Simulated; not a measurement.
AuC$_{24}$ (slab)

Input

```
crystal:
  lattice:
    - [4.9299593411, 0.0, 0.0]
    - [-2.4649796706, 4.269470029, 0.0]
    - [0.0, 0.0, 25.7384336285]
  atoms:
    - { symbol: C, position: [0.0, 0.0, 0.330245436] }
    - { symbol: C, position: [0.0, 0.5, 0.330245436] }
    - { symbol: C, position: [0.5, 0.0, 0.330245436] }
    - { symbol: C, position: [0.5, 0.5, 0.330245436] }
    - { symbol: C, position: [0.1666666667, 0.3333333333, 0.3302454268] }
    - { symbol: C, position: [0.1666666667, 0.8333333333, 0.3302454268] }
    - { symbol: C, position: [0.6666666667, 0.3333333333, 0.3302454268] }
    - { symbol: C, position: [0.6666666667, 0.8333333333, 0.3302454268] }
    - { symbol: C, position: [0.0, 0.0, 0.4611476015] }
    - { symbol: C, position: [0.0, 0.5, 0.4611476015] }
    - { symbol: C, position: [0.5, 0.0, 0.4611476015] }
    - { symbol: C, position: [0.5, 0.5, 0.4611476015] }
    - { symbol: C, position: [0.3333333333, 0.1666666667, 0.4611475922] }
    - { symbol: C, position: [0.3333333333, 0.6666666667, 0.4611475922] }
    - { symbol: C, position: [0.8333333333, 0.1666666667, 0.4611475922] }
    - { symbol: C, position: [0.8333333333, 0.6666666667, 0.4611475922] }
    - { symbol: C, position: [0.0, 0.0, 0.5920497669] }
    - { symbol: C, position: [0.0, 0.5, 0.5920497669] }
    - { symbol: C, position: [0.5, 0.0, 0.5920497669] }
    - { symbol: C, position: [0.5, 0.5, 0.5920497669] }
    - { symbol: C, position: [0.1666666667, 0.3333333333, 0.5920497576] }
    - { symbol: C, position: [0.1666666667, 0.8333333333, 0.5920497576] }
    - { symbol: C, position: [0.6666666667, 0.3333333333, 0.5920497576] }
    - { symbol: C, position: [0.6666666667, 0.8333333333, 0.5920497576] }
    - { symbol: Au, position: [0.3496026885, 0.4248644054, 0.6713086693] }
basis:
  ecutwfc: 420
kpoints:
  mp_grid: { grid: [6, 6, 1] }
hamiltonian:
  xc: pbe
  dispersion: d3bj
scf:
  occupations: { method: gaussian, width: 0.1 }
output:
  forces: true
  eigenvalues: true
  write_density: true
  write_potential: true
  elf: true
  volumetric_format: npy
relax:
  adjacent_minimum: "off"
  f_tol: 0.02
  max_steps: 70
  constraints: [{ sites: [0, 1, 2, 3, 4, 5, 6, 7] }]
efield:
  axis: 3
  dipole_correction: true
  ramp_width: 0.04
```

Command:

```sh
dft run input.yaml --threads 4 --pin off --max-ram 10240MiB --backend cpu --events-out ev --progress --plain --runs-dir out
```

The fields are those of the relaxed geometry.

Computed without spin polarisation.

These are results of DFT PBE+D3(BJ), scalar-relativistic, plane waves, PAW, not measurements.

Predict the valence pseudo-density and electron localisation function between the atoms.

Au–C (2.80 Å): the density is about 0.21 e/Å³ at the midpoint; the ELF peaks at about 0.60 in the valence shell of C, 0.7 Å from its nucleus, and drops to about 0.15 between the two atoms.

Does the calculation make it a metal, or give it a gap?

It has no gap at the Fermi level at this level of theory.

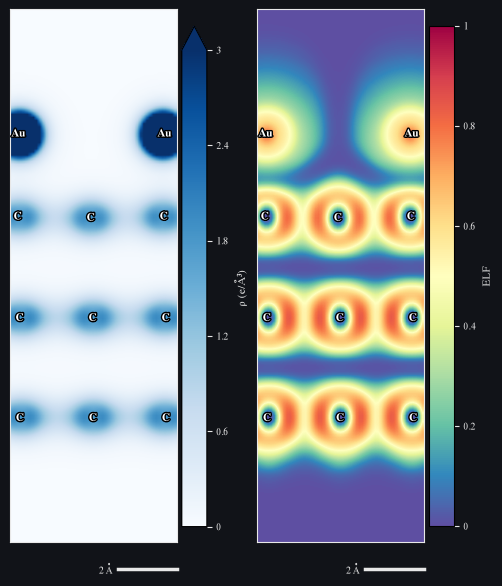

Computed valence pseudo-density and electron localisation function on the (11̄0) plane of the calculation cell, a cut from vacuum to vacuum, in this order. Atoms just off the plane (C, 0.7 Å away) can leave unmarked features too.

In a PAW calculation such maps are meaningful between the atoms, not at the nuclei.

The PBE+D3(BJ) relaxation behind this (25 atoms in its input) took 7.3 min (wall time) on 4 threads of Arm Neoverse V2, with a peak memory of 1.7 GiB. The host was shared with other jobs. The program was a development build.
